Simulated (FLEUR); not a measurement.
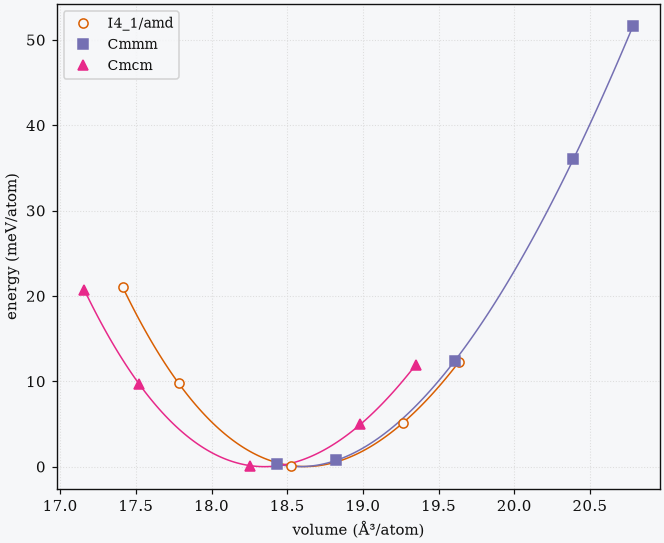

Plotted: energy against volume, with one curve for each structure, for Ge. Each energy curve has its own zero, so the curves don't rank the structures.

Calculation (FLEUR MaX-R8.1 (later development tree)): all-electron LAPW DFT, no spin polarisation; energies at scaled volumes of the given cell, shape and fractions fixed, counted from the fit's minimum, third-order Birch-Murnaghan fit. Level: SCAN.

occupations Fermi–Dirac; smearing width 0.05 eV; potentials all electron.

Settings that differ: I4_1/amd: k mesh 11×11×11; Cmmm: k mesh 11×11×10; Cmcm: k mesh 10×10×6.

Keep in mind: the atomic fractions, and in a volume scan the shape, are frozen while scaling, which makes layered, chain and framework solids too stiff.
